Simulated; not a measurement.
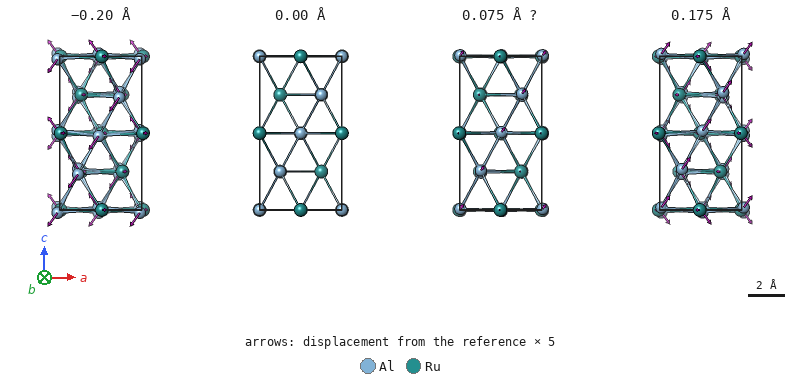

Energy scan for crystalline Al2Ru (Fddd), in which a normal mode at the zone centre is frozen in with the cell fixed, the amplitude being the largest displacement of an atom. The picture is a ball-and-stick view of the conventional cell (4 times the calculation's cell), seen along the b axis. Purple arrows: displacements from the reference. Lengths and directions refer to the drawn axes.

These are results of an electronic-structure code, DFT PBEsol, scalar-relativistic, plane waves, PAW, not measurements. (plane-wave cutoff 420 eV; k-point mesh 10 × 10 × 10; occupations gaussian; smearing width 0.03 eV; no spin polarisation). Energies (free energies at the smearing named) are counted from the relaxed crystal.

```json
{"largest displacement (Å)": "−0.200", "energy change (meV/cell)": "176.2"}
{"largest displacement (Å)": "−0.100", "energy change (meV/cell)": "42.0"}
{"largest displacement (Å)": "0.000", "energy change (meV/cell)": "0.0"}
{"largest displacement (Å)": "0.025", "energy change (meV/cell)": "2.6"}
{"largest displacement (Å)": "0.050", "energy change (meV/cell)": "10.4"}
{"largest displacement (Å)": "0.075", "energy change (meV/cell)": "?"}
{"largest displacement (Å)": "0.125", "energy change (meV/cell)": "66.3"}
{"largest displacement (Å)": "0.150", "energy change (meV/cell)": "96.5"}
{"largest displacement (Å)": "0.175", "energy change (meV/cell)": "133.0"}
```

Fill in the missing row.

Answer. A straight line between the two neighbours gives 29.0 meV/cell. A cubic through the four nearest rows (0.025, 0.050, 0.125, 0.150) gives, with Lagrange weights, (−0.3000)(2.6) + (1.0000)(10.4) + (0.5000)(66.3) + (−0.2000)(96.5) = 23.5 meV/cell. The calculation gives 23.5 meV/cell, so the cubic is right to the digits shown and the straight line 5.5 meV/cell too high, as the curve bends upwards here.

The whole profile:

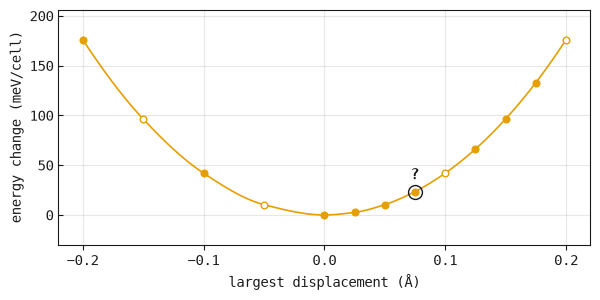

Wall times, where recorded: PBEsol single point (9 runs, 6 atoms), 8.1 to 17 s each on 1 to 2 threads; PBEsol phonon run, 5.2 min on 2 threads. They ran on Arm Neoverse V2 or Intel Xeon 6975P-C (Granite Rapids). Launch command of the longest: `dft run input.yaml --threads 2 --pin off --max-ram 5120MiB --backend cpu --events-out ev --progress --plain --runs-dir out`. This isn't a like-for-like benchmark. The hosts were shared, so the times are rough. The program was a development build.
